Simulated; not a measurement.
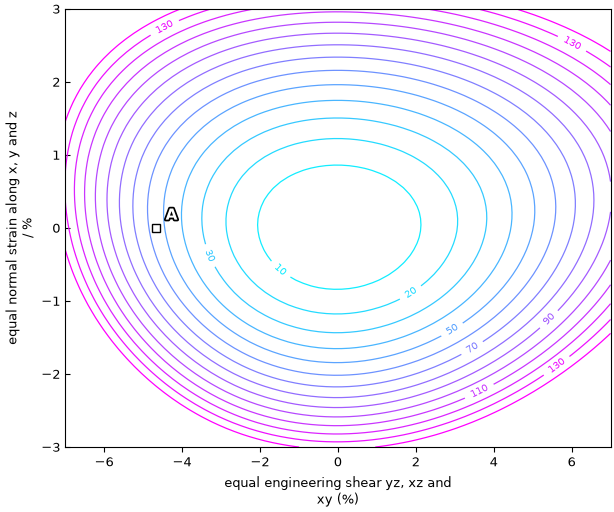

W (Im-3m, No. 229; 1 atom in the cell). The energy is mapped over two homogeneous strains (x, y and z along the cube axes). First axis: equal engineering shear yz, xz and xy. Second axis: equal normal strain along x, y and z. Nothing is relaxed (symmetry fixes all fractional coordinates). Grid: 7 × 7 points. Points are written as (first, second). Energies are in meV/atom, from the lowest grid point. Method: DFT PBE, scalar-relativistic, plane waves, PAW. Settings: cutoff 420 eV, k-mesh 20×20×20, gaussian smearing 0.15 eV, no spin polarisation.

In the figure: contour lines labelled in meV/atom (none above 140), the point A. Between grid points the surface is interpolated.

Which way does the force act at A, and how strong is it?

A, at (−4.67 %, 0 %), is not a stationary point. The computed force is 25 meV/atom for each 1 % towards larger values of the first coordinate and 6.7 meV/atom for each 1 % towards larger values of the second coordinate.

PAW datasets: the set soft_1.

Run time: the run behind this took 4.7 min (wall time) on one thread of Arm Neoverse V2. Launch command: `dft run input.yaml --threads 1 --pin off --max-ram 2048MiB --backend cpu --events-out ev --progress --plain --runs-dir out`. The host was shared, so the time is rough. The program was a development build.
